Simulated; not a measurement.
Mo₂N

```
Mo N
1.0
     2.88057    0.00000    0.00000
    -1.44029    2.49465    0.00000
     0.00000    0.00000   14.97250
Mo N
6 3
Cartesian
  0.0000 0.0000 3.6358
  1.4403 0.8315 8.6267
  0.0000 1.6631 13.6175
  1.4403 0.8315 1.3550
  0.0000 1.6631 6.3458
  0.0000 0.0000 11.3367
  0.0000 0.0000 0.0000
  1.4403 0.8315 4.9908
  0.0000 1.6631 9.9817
```

Space group R-3m; a structure from a database of computed crystals, not necessarily the ambient phase; computed without spin polarisation.

Method: DFT r2SCAN, scalar-relativistic, plane waves, PAW.

**What will maps of the valence pseudo-density and electron localisation function show?**

Mo–Mo (2.88 Å): ρ at the midpoint is about 0.3 e/Å³; the ELF is about 0.30 at the midpoint (no shared electron pair shows on this line).

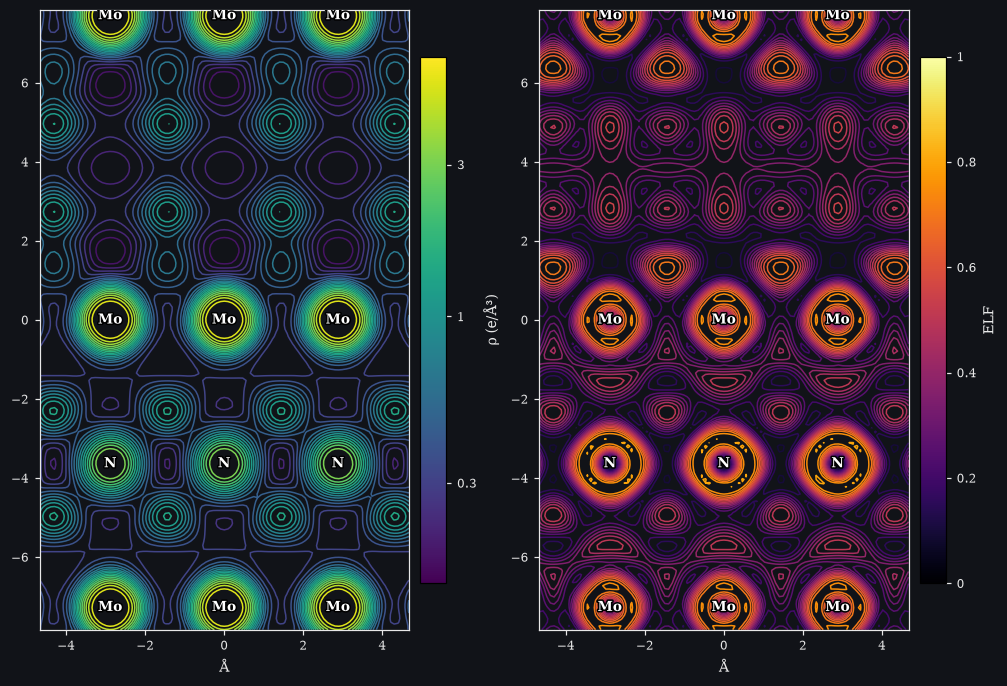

Computed valence pseudo-density and electron localisation function on the (100) plane of the conventional cell, in this order. Atoms just off the plane (Mo, 0.8 Å away and N, 0.8 Å away) can leave unmarked features too.

In a PAW calculation such maps are meaningful between the atoms, not at the nuclei.

A run of the r2SCAN cell relaxation behind this (3 atoms in its input) took 4.1 min on one thread of Intel Xeon Platinum 8259CL (Skylake/Cascade Lake), with a peak memory of 0.9 GiB. Command: `dft run input.yaml --threads 1 --pin off --max-ram 2560MiB --backend cpu --events-out ev --progress --plain --runs-dir out`. The host was shared, and the program was a development build.
